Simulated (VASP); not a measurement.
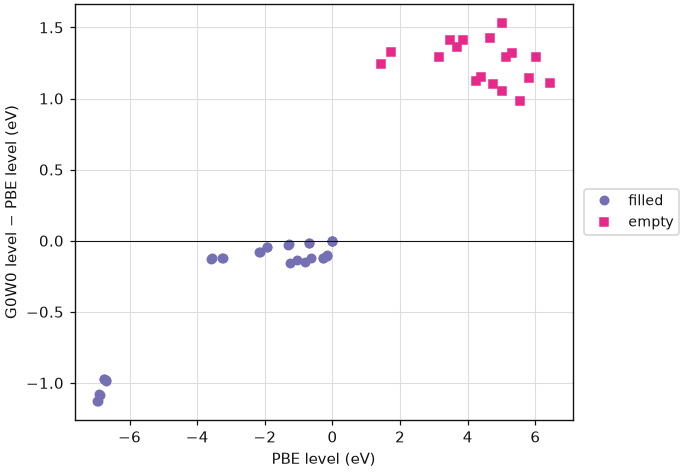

Change of each level from PBE to G0W0 against its PBE energy, both sets counted from their own valence top.

System: CdS, space group P3m1 (No. 156), 2 atoms in the cell; a = 4.261 Å, c = 5.804 Å (hexagonal axes). Starting point: PBE, VASP PAW PBE potentials, release 64 (Cd_GW, S_GW), no spin polarisation, no spin-orbit coupling, 4×4×2 k mesh, 450 eV cutoff, Gaussian smearing of 0.01 eV (VASP). Many-body step: G0W0 with GW iterations 1, cutoff of the response function 140 eV, frequency points 50 and empty bands 343.

What does G0W0 do to the gap?

Over the k points that were corrected, the smallest gap goes from 1.45 eV in PBE (direct at Γ to within 0.02 eV) to 2.69 eV in G0W0 (direct at Γ to within 0.02 eV), a change of +1.24 eV (+86 %).

Is the correction a rigid shift of the empty levels?

Counted from the valence top, the lowest empty level moves by +1.24 eV at Γ, +1.32 eV at A and +1.37 eV at M; over the 8 points that were corrected the shifts run from +1.15 to +1.43 eV: a spread of 0.28 eV on a mean of 1.33 eV, so one scissor shift describes this level only roughly. The top filled level also moves against the valence top, by −0.12 eV at L.

What are the quasiparticle weights at the band edges?

The quasiparticle weight (renormalisation factor) lies between 0.71 and 0.76 for the top filled and first empty levels.

```csv
k point,PBE direct gap (eV),G0W0 direct gap (eV)
Γ,1.45,2.69
A,1.74,3.06
M,3.84,5.31
```

The k mesh is coarse (spacing up to 0.54 Å⁻¹), so the values aren't converged. Bands, screening cutoff and mesh are small and nothing is extrapolated, so the quasiparticle values aren't converged. The usual form of CdS is wurtzite or zincblende. The cell was derived from a database entry in an earlier step, so it needn't be the measured one.

The VASP run behind this (2 atoms in its input) took 4.3 min of wall time on one MPI rank of Intel Xeon 6975P-C (Granite Rapids). The command was `mpirun -np 1 vasp_std > vasp.out`. The host was shared with other jobs, which can slow a run.
